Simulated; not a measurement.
# TiB: what the fields show

```
CELL_PARAMETERS angstrom
6.10073 0.00000 0.00000
0.00000 3.04866 0.00000
0.00000 0.00000 4.55701
ATOMIC_POSITIONS crystal
Ti 0.67758 0.25000 0.37733
Ti 0.32242 0.75000 0.62267
Ti 0.82242 0.75000 0.87733
Ti 0.17758 0.25000 0.12267
B 0.53012 0.25000 0.90062
B 0.46988 0.75000 0.09938
B 0.96988 0.75000 0.40062
B 0.03012 0.25000 0.59938
```

Space group Pnma.

Theory: Kohn-Sham DFT of a periodic cell, r2SCAN, built-in PAW.

In a PAW calculation such maps are meaningful between the atoms, not at the nuclei.

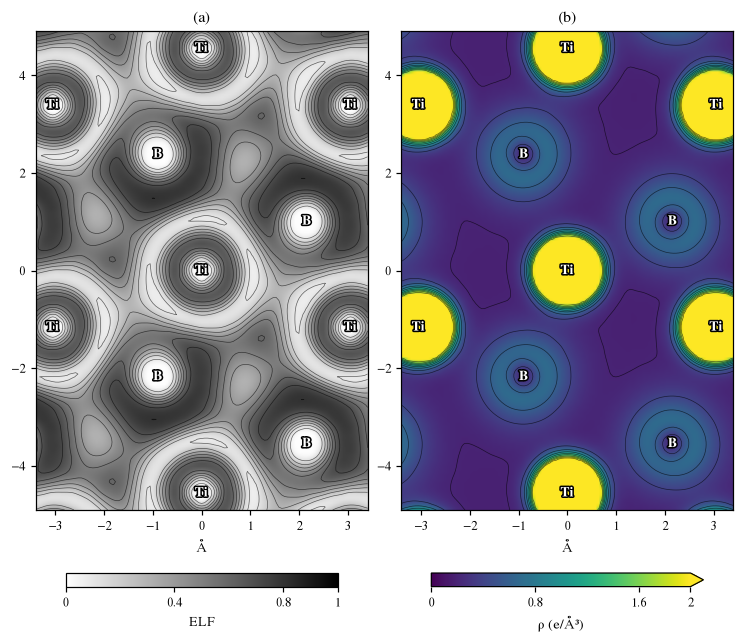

Figure 1. (a) electron localisation function; (b) valence electron density on the (010) plane of the conventional cell.

What does the map show?

The section cuts through Ti and B sites. Ti–B (2.38 Å): ρ at the midpoint is about 0.33 e/Å³; the ELF peaks at about 0.60 in the valence shell of B, 0.8 Å from its nucleus, and is about 0.20 at the midpoint (no localised pair shows between them). Ti–B (2.55 Å): the density is about 0.29 e/Å³ at the midpoint; the ELF peaks at about 0.80 in the valence shell of B, 0.9 Å from its nucleus, and is about 0.35 at the midpoint. Between the atoms the lowest density in this plane is 0.18 e/Å³. The features right at Ti lie inside the PAW spheres, where the map follows smoothed inner orbitals and isn't to be read closely.

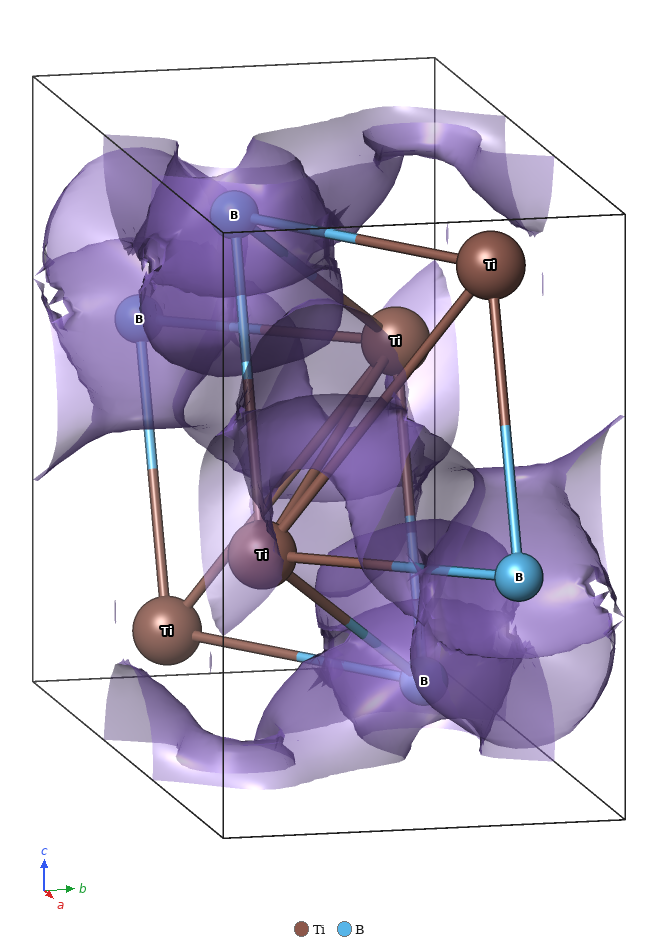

Figure 2. Isosurface of the electron localisation function at 0.65 (purple), seen slightly off an axis. Only the valence region is drawn (cores and ρ < 0.01 e/Å³ removed). Sticks mark near contacts.

What do the ELF domains correspond to?

The surface consists of channels that run through the cell in one direction, counted in one cell of 8 atoms. Regions shared between cells count once. Profiles from the grid: B–B (1.81 Å): the ELF peaks at about 0.85 between the atoms. Ti–B (2.35 Å): the ELF peaks at about 0.65 in the valence shell of B, 0.8 Å from its nucleus, and is about 0.25 at the midpoint.

Metal or insulator at this level of theory?

It has no gap at the Fermi level at this level of theory.

Time and hardware: the r2SCAN cell relaxation behind this (8 atoms in its input) took 93 s (wall time) on 4 threads of Intel Xeon at 2.5 GHz (Skylake/Cascade Lake), with a peak memory of 0.74 GiB. Command: `dft run input.yaml --threads 4 --pin off --max-ram 11264MiB --backend cpu --events-out ev --progress --plain --runs-dir out`. The host was shared, and the program was a development build.
